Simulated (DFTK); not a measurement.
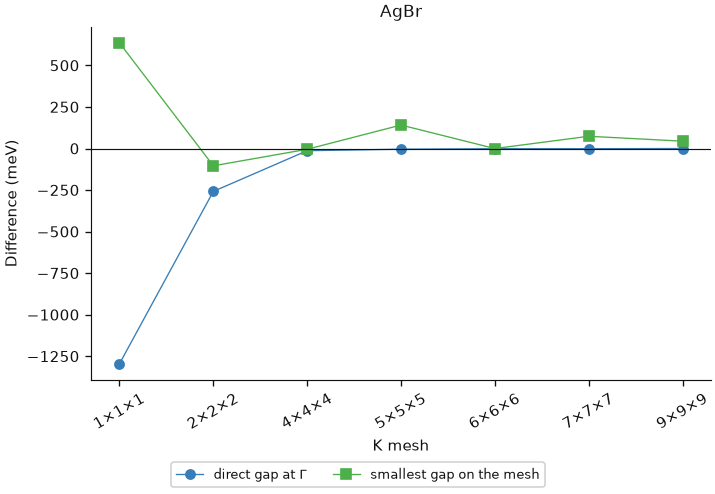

Gaps of rocksalt AgBr, space group Fm-3m (No. 225), 2 atoms in the primitive cell (cubic a = 5.740 Å) as the k mesh is raised, all else fixed. The plot shows differences from the last run, and for the smallest gap from the finest mesh that holds both band edges. The cell is at −4 GPa in LDA. Method: LDA, dojo.nc.sr.lda.v0_4_1.standard.upf (LDA), no spin polarisation, no spin-orbit coupling, 1170 eV cutoff, Fermi-Dirac smearing of 0.1 eV (DFTK 0.8.2).

**How well are these gaps converged with the k mesh?**

The direct gap at Γ starts −1295 meV from the last run and stays within 10 meV of it from 5×5×5 on. The smallest gap needs the band edges (L and Γ) on the mesh. The meshes that have them give 0.273 eV (2×2×2), 0.372 eV (4×4×4) and 0.377 eV (6×6×6), the last being the best value; the others give 1.012 eV (1×1×1), 0.518 eV (5×5×5), 0.451 eV (7×7×7) and 0.421 eV (9×9×9).

| k mesh | direct gap at Γ (eV) | smallest gap on the mesh (eV) |
| --- | --- | --- |
| 1×1×1 | 1.013 | 1.012 |
| 2×2×2 | 2.050 | 0.273 |
| 4×4×4 | 2.295 | 0.372 |
| 5×5×5 | 2.304 | 0.518 |
| 6×6×6 | 2.307 | 0.377 |
| 7×7×7 | 2.307 | 0.451 |
| 9×9×9 | 2.308 | 0.421 |

Spin-orbit coupling is left out, which matters for Br.

Time and hardware: 7 timed runs behind this took 11 to 79 s of wall time each (median 26 s), on one thread of Intel Xeon Platinum 8488C (Sapphire Rapids). Launch command: `julia --threads=1 run.jl`. The hosts were shared with other jobs.
